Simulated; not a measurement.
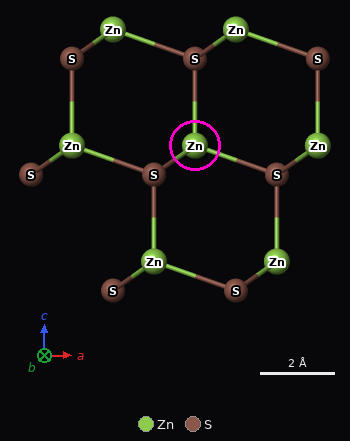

Perfect ZnS. A ball-and-stick model of the atoms within 5.4 Å of one point, in a slice 5.0 Å thick across the line of sight, seen along the b axis.

Method: DFT PBE, scalar-relativistic, plane waves, PAW. Set-up: plane-wave cutoff 420 eV; k-point mesh 2 × 2 × 2; occupations gaussian; smearing width 0.01 eV; no spin polarisation. The cell is small and the k-mesh coarse, so the numbers are rough. The axes drawn are those of the host's conventional cell.

A zinc atom is replaced by magnesium at the ringed place, in charge state 0. The supercell has 32 sites, and the atoms are relaxed at the host's cell.

How do the neighbours respond?

Answer. In the host the Zn atom has 4 S at 2.36 Å; the Mg atom ends with 4 S at 2.42 to 2.43 Å. Of the host's atoms, a sulfur atom moves furthest from its site, by 0.08 Å.

The relaxed defect, seen from the same direction:

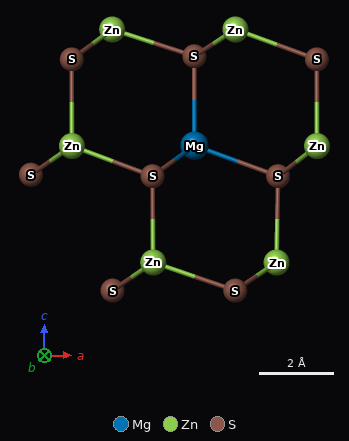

Wall time of the runs with 32 atoms in the input, where recorded: PBE single point, 5.6 s; PBE relaxation, 36 s. They ran on 4 threads of Intel Xeon 6975P-C (Granite Rapids). This isn't a like-for-like benchmark. The machines were shared with other jobs. The program was a development build.
